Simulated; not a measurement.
**KCl: 5 runs along one coordinate**

System: KCl (2 atoms in the cell).
Method: DFT LDA, scalar-relativistic, plane waves, PAW, no spin polarisation.

The 5 runs differ only in the geometry, by a strain of the cell at fixed fractional positions. Against run 3, the strain is εxx = η and εyy = η. The structure derives from a Materials Project entry.

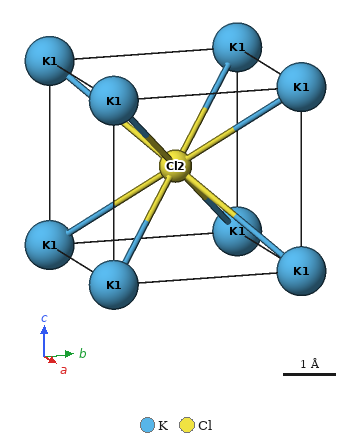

Figure 1. The structure of run 3 (ball-and-stick view of the cell of the calculation, seen slightly off an axis; atoms are numbered from 1 in the order of the input).

## Input of run 3
```yaml
crystal:
  lattice:
    - [3.839196, 0.0, 0.0]
    - [0.0, 3.839196, 0.0]
    - [0.0, 0.0, 3.6472362]
  atoms:
    - { symbol: K, position: [0.0, 0.0, 0.0] }
    - { symbol: Cl, position: [0.5, 0.5, 0.5] }
basis:
  ecutwfc: 420
kpoints:
  mp_grid: { grid: [6, 6, 6] }
hamiltonian:
  xc: lda
scf:
  occupations: { method: gaussian, width: 0.05 }
output:
  forces: true
  stress: true
  eigenvalues: true
```

Run 4 differs from it as follows:
```diff
-    - [3.839196, 0.0, 0.0]
-    - [0.0, 3.839196, 0.0]
+    - [3.9351759, 0.0, 0.0]
+    - [0.0, 3.9351759, 0.0]
```

## Results, with one run withheld

```csv
run,strain parameter η (%),"free energy per atom, from the lowest run given (meV)",pressure (GPa),gap on the mesh (eV)
1,−5.0000,0.00,−0.26,5.07
2,−2.5000,9.15,−1.52,4.71
3,0.0000,30.68,−2.44,4.37
4,2.5000,?,?,?
5,5.0000,101.91,−3.57,3.77
```

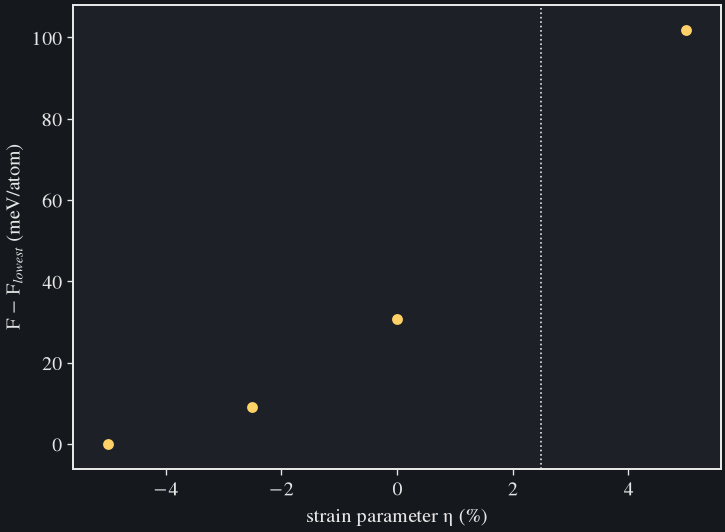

Figure 2. Free energy per atom of the runs given; the dotted line marks run 4.

Estimate the energy of run 4 from the others.

A quadratic polynomial in the coordinate, fitted to the 4 runs given, misses them by at most 0.65 meV per atom. With x = η + 0.6250, it reads F = 24.124 + 9.1895 x + 0.82731 x² (meV per atom). At run 4 it gives 60.92 meV per atom, and the run itself gives 62.25. The fit has no minimum inside this range. So low a polynomial doesn't follow these energies more closely. The gap on the mesh goes, without turning, from 5.07 eV in run 1 to 3.77 eV in run 5; run 4 has 4.06 eV. These are gaps of this functional on this mesh, which can miss the band edges; they aren't the measured gap.

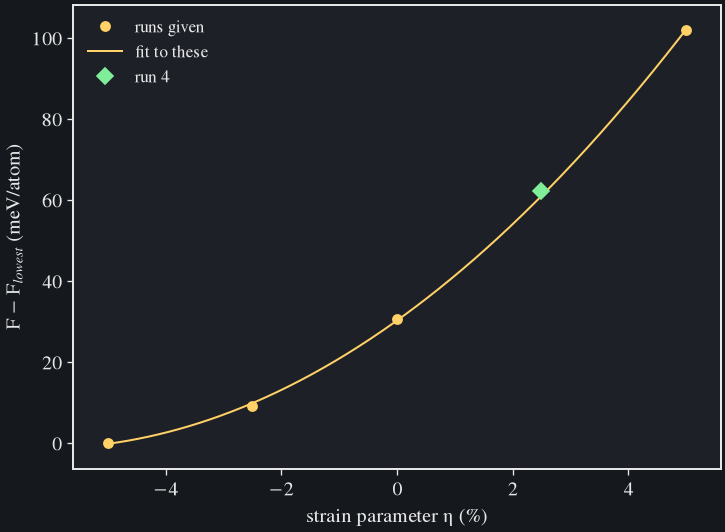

Figure 3. The fit and the withheld run.

## Output, shortened to warnings, some set-up lines, iterations and results (run 4)
```
Basis set: ecut = 420 eV, 1093 PW (Γ)
Symmetry: 16 space group operations
k-points: 40 of 216
Initial density: superposition of atomic densities (neutral atoms: chi_scale 0, normalization atom), corrected by the library's trained network
[...]
SCF iter   1: F=—  HF=-2544.115865 eV  |F-HF|=—  |Δ(HF+E_count)|=         —  Δρ=6.76e-3  dr2=2.74e-2  ethr=1.77e-3  ⟨swp⟩=6.2  Hψ=3024  notcnv=0
SCF iter   2: F=—  HF=-2544.106890 eV  |F-HF|=—  |Δ(HF+E_count)|=   8.97e-3  Δρ=3.05e-3  dr2=2.37e-3  ethr=1.71e-4  ⟨swp⟩=2.1  Hψ=1069  notcnv=0
SCF iter   3: F=—  HF=-2544.106185 eV  |F-HF|=—  |Δ(HF+E_count)|=   7.06e-4  Δρ=1.21e-3  dr2=4.16e-4  ethr=1.48e-5  ⟨swp⟩=2.3  Hψ=663  notcnv=0
SCF iter   4: F=—  HF=-2544.106057 eV  |F-HF|=—  |Δ(HF+E_count)|=   1.27e-4  Δρ=7.65e-5  dr2=2.50e-6  ethr=2.60e-6  ⟨swp⟩=1.8  Hψ=637  notcnv=0
SCF iter   5: F=—  HF=-2544.106059 eV  |F-HF|=—  |Δ(HF+E_count)|=   1.82e-6  Δρ=1.36e-5  dr2=2.27e-8  ethr=1.56e-8  ⟨swp⟩=2.4  Hψ=786  notcnv=0
SCF iter   6: F=-2544.106059 eV  HF=-2544.106059 eV  |F-HF|=4.67e-10  |Δ(HF+E_count)|=   3.66e-9  Δρ=1.18e-6  dr2=8.31e-10  ethr=1.42e-10  ⟨swp⟩=1.9  Hψ=1494  notcnv=0
SCF 1 converged in 6 iterations: F = -2544.106059 eV  dr2 = 8.31e-10
SCF converged after 6 iterations
Free energy (F): -2544.106059 eV
Harris-Foulkes:  -2544.106059 eV  (|F-HF|=4.67e-10)
Internal energy: -2544.106059 eV  (E = F + TS)
E sigma→0 (E₀):  -2544.106059 eV
Fermi energy:    4.181183 eV
--- Per-component energies (eV) ---
  E_band       = -123.212444
  E_kinetic    = 414.112023
  E_local      = -762.369735  (includes V_loc(G=0)·N_el)
  E_nonlocal   = 45.423325
  E_hartree    = 246.599215
  E_xc         = -238.887930
  E_vxc        = -284.987552  (∫ρ·V_xc dr)
  E_paw        = -1367.830514  (= ΣΔE_a)
  E_vpaw       = -28.589727  (= ΣTr[D̂ρ^β])
  E_aug_tail   = 0.000095  (compensation charges beyond the density's cutoff)
  E_ewald      = -881.600530
  E_core_change = 0.447992  (= ΣΔE_core)
  E_smearing   = -0.000000  (= −TS)
  E_closure    = -0.000000  (closes the sum)
  Σ components = -2544.106059   (vs F -2544.106059, Δ=0.00e0)
--- Forces (eV/Å), atoms counted from 1 ---
  atom   1  K      0.00000000     0.00000000     0.00000000
  atom   2  Cl     0.00000000    -0.00000000    -0.00000000
  max |Σ_I F_I| component: 7.69e-30 eV/Å
--- Stress (GPa, compression-positive) ---
       -4.176074       0.000000       0.000000
        0.000000      -4.176074       0.000000
        0.000000       0.000000      -0.963031
  P = ⅓ Tr σ = -3.1051 GPa (-31.051 kbar)
```

Cost: 5 timed runs behind this (LDA single point; inputs of 2 atoms) needed 0.76 to 1.4 s of wall time each (median 1.3 s), on one thread (processor not recorded). The program was a development build.
